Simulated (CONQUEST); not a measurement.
**A series of single points on BiTe**

System: BiTe (4 atoms in the cell).
Method: Kohn-Sham DFT of a periodic cell, PBE, PseudoDojo NC PBE, no spin polarisation (CONQUEST 1.3).

The 7 runs differ only in the geometry, by an even scaling of the cell at fixed fractional positions. The structure derives from an entry of the Crystallography Open Database.

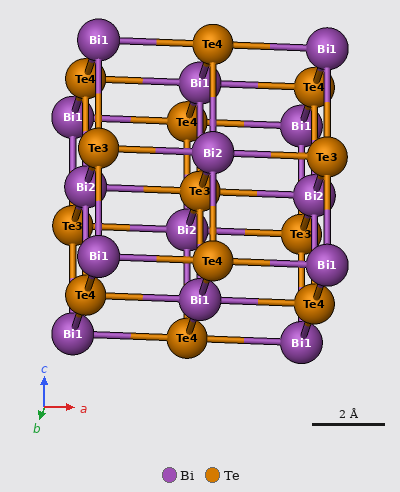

Figure 1. The structure of run 4 (ball-and-stick view of the cell 2 times as large as that of the calculation, set on its symmetry axes, seen at an oblique angle; atoms are numbered from 1 in the order of the input).

### Input of run 4
```
IO.Title BiTe
IO.Coordinates coords.dat
IO.FractionalAtomicCoords T
IO.Iprint 2
IO.Iprint_init 1
General.NumberOfSpecies 2
General.PseudopotentialType hamann
AtomMove.TypeOfRun static
AtomMove.FullStress T
Grid.PointsAlongX 48
Grid.PointsAlongY 48
Grid.PointsAlongZ 64
DM.SolutionMethod diagon
Diag.MPMesh T
Diag.GammaCentred T
Diag.MPMeshX 6
Diag.MPMeshY 6
Diag.MPMeshZ 4
Diag.kT 0.00183747
minE.SCTolerance 1e-6
SC.MaxIters 100
IO.AtomChargeOutput T
%block ChemicalSpeciesLabel
1 208.980 Bi
2 127.600 Te
%endblock
```

Command:
```bash
Conquest
```

Lattice vectors (Å) and fractional positions of run 4:
```
   4.574981    0.000000    0.000000
   0.000000    4.574981    0.000000
   0.000000    0.000000    6.470000
Bi  0.000000  0.000000  0.000000
Bi  0.500000  0.500000  0.500000
Te  0.000000  0.000000  0.500000
Te  0.500000  0.500000  0.000000
```

Run 5 has the same physical settings and fractional positions; its lattice vectors (Å) are:
```
   4.605280    0.000000    0.000000
   0.000000    4.605280    0.000000
   0.000000    0.000000    6.512849
```

### Results, with one run withheld

| run | volume per atom (Å³) | free energy per atom, from the lowest run given (meV) | pressure (GPa) |
| --- | --- | --- | --- |
| 1 | 31.824 | 41.66 | 4.98 |
| 2 | 32.501 | 23.51 | 3.64 |
| 3 | 33.178 | 10.99 | 2.38 |
| 4 | 33.855 | 2.95 | 1.37 |
| 5 | 34.532 | ? | ? |
| 6 | 35.209 | 0.00 | −0.50 |
| 7 | 35.886 | 3.51 | −1.14 |

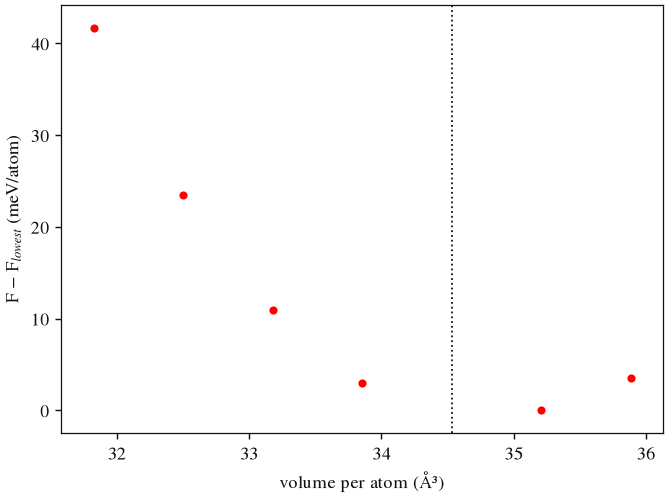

Figure 2. Free energy per atom of the runs given; the dotted line marks run 5.

Estimate the energy of run 5 from the others.

A cubic polynomial in V^(−2/3) (the Birch–Murnaghan form), fitted to the 6 runs given, misses them by at most 0.15 meV per atom. With x = V^(−2/3) − 0.09586 Å⁻², it reads F = 4.5443 + 5128.1 x + 1.2722e+06 x² + 9.2062e+06 x³ (meV per atom). At run 5 it gives −0.39 meV per atom, and the run itself gives −0.76. The slope of the fit gives a pressure −dF/dV of 0.36 GPa there, and the run prints 0.34 GPa. The fit has its minimum at 34.810 Å³ per atom, where V d²F/dV² gives 43.7 GPa: the bulk modulus at this level, since symmetry fixes the shape and the positions.

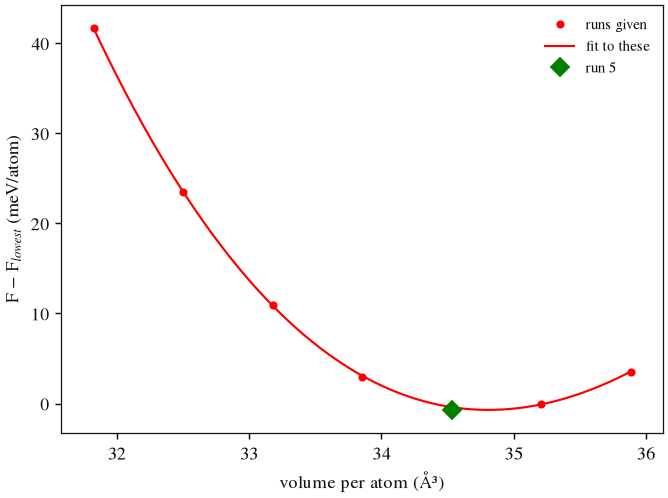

Figure 3. The fit and the withheld run.

### Some lines of the output (run 5)
```
[...]
          DFT Total Energy                 :      -373.783930158611156 Ha
          Free Energy (E-TS)               :      -373.790621279676600 Ha
          DFT Total Energy                 :      -373.788443809052751 Ha
          Free Energy (E-TS)               :      -373.790101586613616 Ha
          DFT Total Energy                 :      -373.788987585977964 Ha
          Free Energy (E-TS)               :      -373.790036103885541 Ha
          DFT Total Energy                 :      -373.789073992925410 Ha
          Free Energy (E-TS)               :      -373.790037031330257 Ha
          DFT Total Energy                 :      -373.789074322942213 Ha
          Free Energy (E-TS)               :      -373.790036864683543 Ha
          DFT Total Energy                 :      -373.789074230253618 Ha
      | Free Energy as E-TS      =      -373.790036864683543 Ha
      |* DFT total energy        =      -373.789074230253618 Ha
    force: Average pressure:      0.33859271 GPa
```

Notes: Spin–orbit coupling is left out, which matters for Bi. With a small basis of atomic orbitals these values can differ much from converged plane-wave results.

Run times: 7 timed runs behind this (PBE equation of state) needed 40 to 44 s of wall time each (median 43 s), on one thread of Intel Xeon Platinum 8488C (Sapphire Rapids). The hosts were shared with other jobs.
